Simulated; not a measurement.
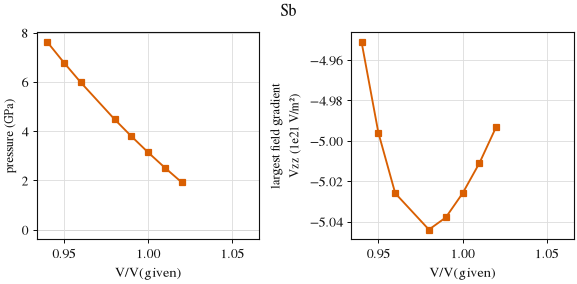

The plot gives the computed pressure and largest field gradient Vzz against V/V(given) for Sb, space group R-3m (No. 166).

Cell as given: a = 4.493 Å, b = 4.493 Å, c = 4.493 Å, α = 57.20°, β = 57.20°, γ = 57.20°; 2 atoms.

Calculation: periodic Kohn-Sham DFT of a crystal at fixed atoms, scaled to the stated factor times the given cell; pressure positive in compression. Level: PBE.

| setting | value |
| --- | --- |
| method | all-electron PAW |
| relativity | scalar |
| k mesh | 9×9×9 |
| occupations | Fermi–Dirac |
| smearing width | 0.05 eV |
| nucleus | Gaussian |

V(given) is 29.99 Å³/atom.

The points at V/V(given) 1.04, 1.05 and 1.06 are left out of the plot. What values does the calculation give there?

| V/V(given) | pressure (GPa) | largest field gradient Vzz (1e21 V/m²) |
| --- | --- | --- |
| 1.04 | 0.811 | −4.955 |
| 1.05 | 0.301 | −4.935 |
| 1.06 | −0.183 | −4.916 |

Keep in mind: field gradient without spin-orbit coupling on heavy atoms; no gap: field gradients move with the k mesh; no spin-orbit coupling on heavy atoms; small gap, it may come from the mesh; the atomic fractions, and in a volume scan the shape, are frozen while scaling, which makes layered, chain and framework solids too stiff.

Time and hardware: 11 timed runs behind this (inputs of 2 atoms) took 4.5 to 11 s of wall time each (median 5.6 s), on one thread of Intel Xeon Platinum 8488C (Sapphire Rapids). Launch command: `dft run input.yaml --threads 1 --pin off --max-ram 3072MiB --backend cpu --events-out ev --progress --plain --runs-dir out`. The hosts were shared, and the program was a development build.
